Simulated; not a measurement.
# Band-structure calculation, with input and output: SiO$_{2}$ (part 1 of 2)

System: SiO$_{2}$ (24 atoms in the cell).
Method: DFT r2SCAN, scalar-relativistic, plane waves, PAW, no spin polarisation.

The structure derives from a Materials Project entry.

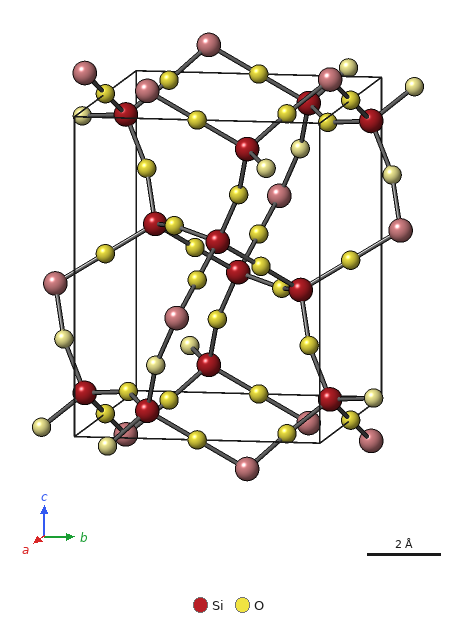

*The structure (ball-and-stick view of the cell of the calculation, seen slightly off an axis; neighbours outside the cell are drawn fainter). An atom can appear more than once, as a periodic image.*

Near neighbours in the periodic cell (some may lie outside the picture): Si has 4 O at 1.60 to 1.61 Å; O has 2 Si at 1.60 to 1.61 Å.

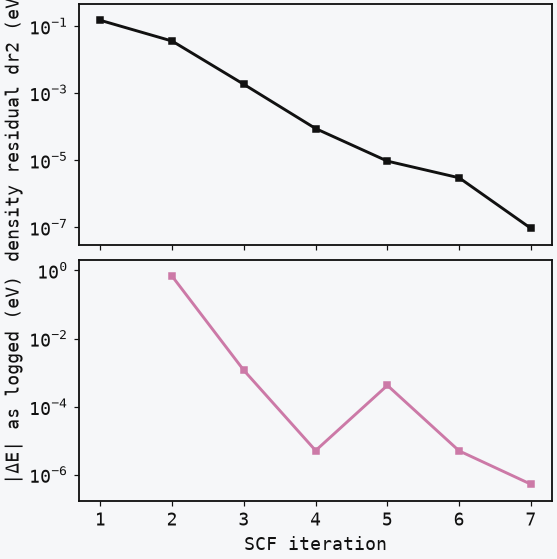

*Convergence of the self-consistent field: density residual dr2 and size of the energy change against the SCF iteration.*

The residual falls at every step.

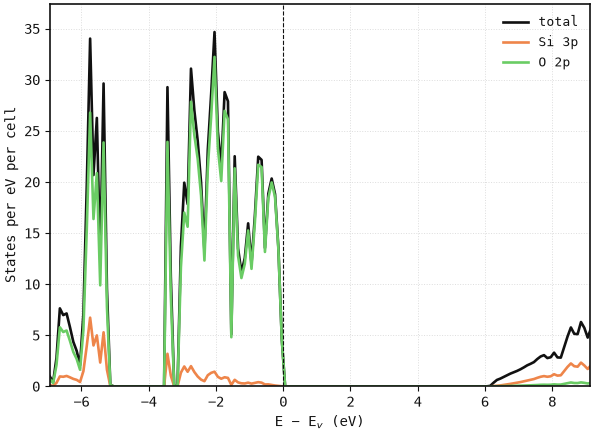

*Density of states (projected on Löwdin-orthogonalised atomic shells), with energies from the valence-band top.*

There is a gap of 6.12 eV on the k-point mesh.

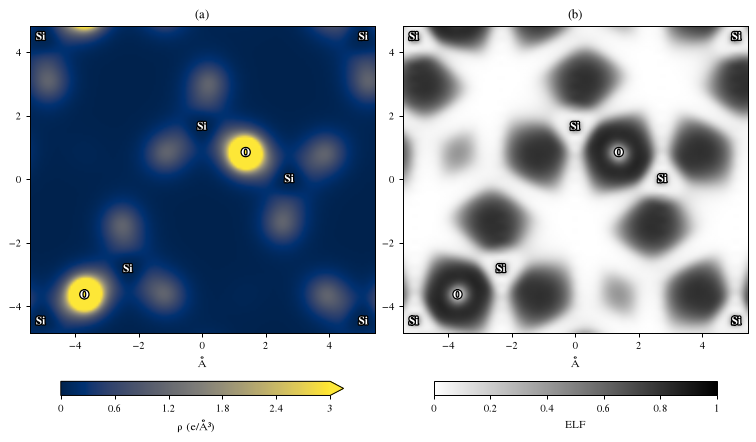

*(a) valence charge density (pseudo); (b) ELF on the (100) plane of the conventional cell.*

Si–O (1.60 Å): ρ at the midpoint is about 1.3 e/Å³; the ELF peaks at about 0.85 between the atoms (a polar covalent bond). The density dies away to nearly zero in the voids. In a PAW calculation such maps are meaningful between the atoms, not at the nuclei.

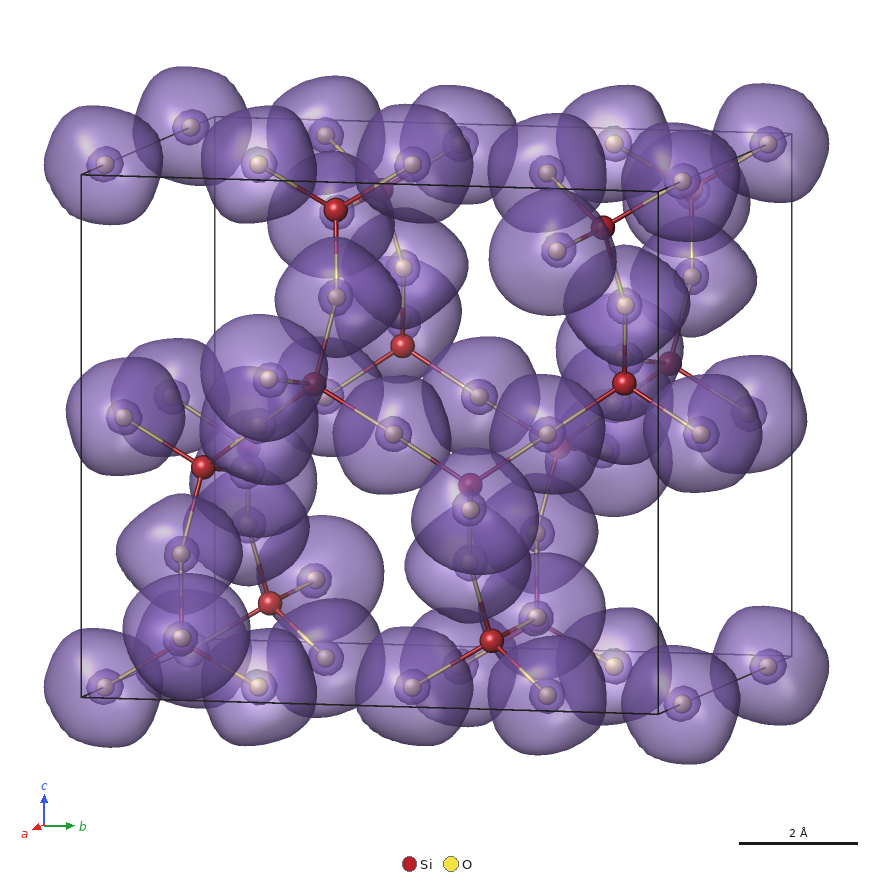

*Isosurface of the electron localisation function at 0.6 (purple), seen slightly off an axis. Only the valence region is drawn (cores and ρ < 0.01 e/Å³ removed). Sticks mark near contacts. The outline is the cell set on symmetry axes.*

Profiles from the grid: Si–O (1.60 Å): the ELF peaks at about 0.85 between the atoms (a polar covalent bond).

The input and output of the run follow.

## Input file
```yaml
crystal:
  lattice:
    - [4.5334162415, -5.0781552811, 0.0]
    - [4.5334162415, 5.0781552811, 0.0]
    - [0.0, 0.0, 8.9570384625]
  atoms:
    - { symbol: Si, position: [0.3052533338, 0.0348816137, 0.9079587736] }
    - { symbol: Si, position: [0.4651183863, 0.1947466662, 0.5920412264] }
    - { symbol: Si, position: [0.0348816137, 0.3052533338, 0.0920412264] }
    - { symbol: Si, position: [0.1947466662, 0.4651183863, 0.4079587736] }
    - { symbol: Si, position: [0.9651183863, 0.6947466662, 0.9079587736] }
    - { symbol: Si, position: [0.6947466662, 0.9651183863, 0.0920412264] }
    - { symbol: Si, position: [0.8052533338, 0.5348816137, 0.5920412264] }
    - { symbol: Si, position: [0.5348816137, 0.8052533338, 0.4079587736] }
    - { symbol: O, position: [0.8206918439, 0.8206918439, 0.0] }
    - { symbol: O, position: [0.6350346497, 0.8649653503, 0.25] }
    - { symbol: O, position: [0.6793081561, 0.6793081561, 0.5] }
    - { symbol: O, position: [0.324918719, 0.675081281, 0.3805931656] }
    - { symbol: O, position: [0.1350346497, 0.3649653503, 0.25] }
    - { symbol: O, position: [0.8649653503, 0.6350346497, 0.75] }
    - { symbol: O, position: [0.1793081561, 0.1793081561, 0.0] }
    - { symbol: O, position: [0.3649653503, 0.1350346497, 0.75] }
    - { symbol: O, position: [0.0, 0.5, 0.0] }
    - { symbol: O, position: [0.175081281, 0.824918719, 0.8805931656] }
    - { symbol: O, position: [0.675081281, 0.324918719, 0.6194068344] }
    - { symbol: O, position: [0.824918719, 0.175081281, 0.1194068344] }
    - { symbol: O, position: [0.3206918439, 0.3206918439, 0.5] }
    - { symbol: O, position: [0.5, 0.0, 0.0] }
    - { symbol: O, position: [0.0, 0.5, 0.5] }
    - { symbol: O, position: [0.5, 0.0, 0.5] }
basis:
  ecutwfc: 500
kpoints:
  mp_grid: { grid: [4, 4, 4] }
  band_path:
    path:
      - [[0.0, 0.0, 0.0], [-0.5, 0.5, 0.0], [-0.44924125, 0.55075875, 0.0]]
      - [[0.44924125, 0.44924125, 0.0], [0.0, 0.0, 0.0], [0.0, 0.0, 0.5], [0.44924125, 0.44924125, 0.5]]
      - [[-0.44924125, 0.55075875, 0.5], [-0.5, 0.5, 0.5], [-0.5, 0.5, 0.0]]
      - [[0.0, 0.0, 0.0], [0.0, 0.5, 0.0], [0.0, 0.5, 0.5], [0.0, 0.0, 0.5], [-0.5, 0.5, 0.5]]
    npoints: 10
hamiltonian:
  xc: r2scan
scf:
  occupations: { method: gaussian, width: 0.02 }
  n_extra_bands: 60
output:
  forces: true
  stress: true
  eigenvalues: true
  populations: true
  dos: { projected: true, de: 0.02, nscf_kmesh: { grid: [6, 6, 6] } }
  bader: false
  write_density: true
  write_potential: true
  elf: true
  volumetric_format: npy
```

Run as:
```bash
dft run input.yaml --threads 4 --pin off --max-ram 10240MiB --backend cpu --events-out ev --progress --plain --runs-dir out
```

## Output
```
scf.n_extra_bands = 60 over 64 filled bands (N_el = 128.0): the run solves 124 bands
Engine: dft, x86_64-unknown-linux-gnu
Pseudopotentials: kind: paw
Pseudopotential: Si, paw, valence charge 4, recommended cutoff 500 eV (meta_gga), Si.paw
Pseudopotential: O, paw, valence charge 6, recommended cutoff 500 eV (meta_gga), O.paw
Functional definition: r2SCAN
  parameter k0 = 0.174
  parameter k1 = 0.065
  parameter a1 = 4.9479
  exchange = r2scan_x(k0 = k0, k1 = k1, a1 = a1)
  correlation = r2scan_c
Crystal: 24 atoms, lattice volume = 412.407 Å³
Basis set: ecut = 500 eV, 10507 PW (Γ), exchange–correlation on 200×200×288 points (64 copies of the dense FFT grid, shifted against one another)
Bands: 124, of which v1, the nominal top of the filled ones, is band 64 counted from 1 (63 counted from 0)
Symmetry: 8 space group operations
Space group: Cmce (ITA 64), of the structure as read, at distance tolerance 7.4e-5 Å
k-points: 21 of 64
Non-local potential: Si, projectors of the file, l = 0: 2, l = 1: 2, l = 2: 2
Non-local potential: O, projectors of the file, l = 0: 2, l = 1: 2, l = 2: 1
PAW form: soft (Blöchl's): semilocal exchange-correlation on the pseudo side does not see the compensation charge
PAW frozen core: Si, regenerated for the run's functional (the file was generated under x = pbe(κ = 0.804, μ = 0.2195149727645171), c = pbe(β = 0.06672455060314922))
PAW frozen core: O, regenerated for the run's functional (the file was generated under x = pbe(κ = 0.804, μ = 0.2195149727645171), c = pbe(β = 0.06672455060314922))
PAW one-centre angular grid: Si, 302 points (default); XC on 160 Gauss nodes
PAW one-centre angular grid: O, 302 points (default); XC on 160 Gauss nodes
Initial density: superposition of atomic densities (neutral atoms: chi_scale 0, normalization atom), corrected by the library's trained network
Initial wavefunctions: pseudopotential atomic-orbital guess
Functional: x = r2scan, c = r2scan; τ floored in thin density (d = 2e-4 eV/Å³)
SCF iter   1: F=—  HF=-14239.611201 eV  |F-HF|=—  |Δ(HF+E_count)|=         —  Δρ=6.05e-3  dr2=1.47e-1  dr2_τ=2.12e0  ethr=1.77e-3  ⟨swp⟩=6.0  Hψ=12799  notcnv=0  defer=630
preconditioner: auto → Resta (q_TF=auto, 2.245 Å⁻¹)  ε∞=2.0  [insulator: Δε(μ)=6.185 eV  Ē_g=20.515 eV  σ=0.020 eV  W_gap=1.00  n_scr=74 (ndim 8)  ℏωp=20.7 eV  f_vac=0.336  D(μ)=0.00/eV (n_scr^D=0)  ε∞_Penn≈2.0]
SCF iter   2: F=—  HF=-14240.290547 eV  |F-HF|=—  |Δ(HF+E_count)|=   6.79e-1  Δρ=3.95e-3  dr2=3.54e-2  dr2_τ=3.90e-3  ethr=1.15e-4  ⟨swp⟩=3.0  Hψ=4556  notcnv=0  defer=1155
SCF iter   3: F=—  HF=-14240.289385 eV  |F-HF|=—  |Δ(HF+E_count)|=   1.16e-3  Δρ=6.90e-4  dr2=1.81e-3  dr2_τ=4.38e-4  ethr=2.77e-5  ⟨swp⟩=2.0  Hψ=2563  notcnv=0  defer=1155
SCF iter   4: F=—  HF=-14240.289390 eV  |F-HF|=—  |Δ(HF+E_count)|=   5.10e-6  Δρ=1.89e-4  dr2=8.68e-5  dr2_τ=9.90e-6  ethr=1.41e-6  ⟨swp⟩=2.0  Hψ=2894  notcnv=0  defer=1155
SCF iter   5: F=—  HF=-14240.288970 eV  |F-HF|=—  |Δ(HF+E_count)|=   4.20e-4  Δρ=5.86e-5  dr2=9.27e-6  dr2_τ=1.51e-6  ethr=6.78e-8  ⟨swp⟩=2.0  Hψ=2921  notcnv=0  defer=1155
SCF iter   6: F=—  HF=-14240.288975 eV  |F-HF|=—  |Δ(HF+E_count)|=   4.99e-6  Δρ=2.74e-5  dr2=2.95e-6  dr2_τ=1.07e-7  ethr=7.24e-9  ⟨swp⟩=2.0  Hψ=2619  notcnv=0  defer=1155
SCF iter   7: F=-14240.288975 eV  HF=-14240.288975 eV  |F-HF|=1.38e-7  |Δ(HF+E_count)|=   5.23e-7  Δρ=4.76e-6  dr2=9.15e-8  dr2_τ=2.63e-9  ethr=7.81e-11  ⟨swp⟩=19.4  Hψ=26834  notcnv=0
SCF 1 converged in 7 iterations: F = -14240.288975 eV  dr2 = 9.15e-8
  greatest PAW one-centre occupation: 0.869 electrons in one spin orbital (limit 2), on the O atom at site 19 (counted from 0), in its partial waves of l = 0
NSCF: frozen V_eff on 114 k-points
NSCF: frozen V_eff on 52 k-points
WARN: The input density's exchange-correlation potential varies sharply where the density is thin. Do not read a vacuum level from v_tot or v_xc, or from such a field of the output density. On a cell that repeats whose density bears no net charge and no dipole along the vacuum's axis use v_es (v_loc + v_h of the components); under efield.dipole_correction with no amplitude use v_es + v_field, which holds any external_charges[].barrier, or the levels of the report's work_function block, which leave it out; under a non-zero efield.amplitude the vacuum is tilted and has no level; on a cell that repeats and bears such a dipole with no correction it is tilted too, and efield.dipole_correction with no amplitude gives each side of its ramp a level where efield: is served; in a cell that repeats whose density bears a net charge (total_charge, or a fill off its count) it is curved and has none; of a slab under crystal.periodic whose density bears no net charge use v_es, which has a level on each side, short of where the two are joined; of another it falls or rises all the way out and has none; of a slab beside external_charges read slab_vacuum_level instead, which it has where they leave it neutral. The grid or the basis barely resolves most such structure, and the values can differ between equally converged runs; as a rule a tighter scf.convergence.dr2_threshold does not remove it. Where the density itself ripples (under the LDA too) a higher basis.ecutwfc lessens it. The files hold the spikes' plane waves up to the density's cutoff. Files: v_tot and the like, and their columns of v_z.tsv (output.write_potential); v_xc and the like, and their columns of v_comp_z.tsv (output.write_potential_components); where files of the output density stand in their place, no point of their own thin density is over the threshold below, and this is of outcome.potential() and, of a run that writes arrays (npy), the arrays of these names. Measured: with its Gaussian average of σ = 0.25 Å subtracted twice, the exchange-correlation potential is over 0.1 eV at 2014 of the grid points where the equally averaged density (valence and model cores) is under 1e-3 e/Å³, and 3.01 eV at the most among them, at an averaged density of 5.2e-4 e/Å³. See output.write_potential in the manual, Limitations
SCF converged after 7 iterations
Free energy (F): -14240.288975 eV
Harris-Foulkes:  -14240.288975 eV  (|F-HF|=1.38e-7)
Internal energy: -14240.288975 eV  (E = F + TS)
E sigma→0 (E₀):  -14240.288975 eV
Fermi energy:    2.690582 eV
```

Cost: the r2SCAN single point behind this (24 atoms in its input) took 1.9 min of wall time on 4 threads of virtual AMD Turin (Zen 5), with a peak memory of 4.7 GiB. The host was shared, and the program was a development build.
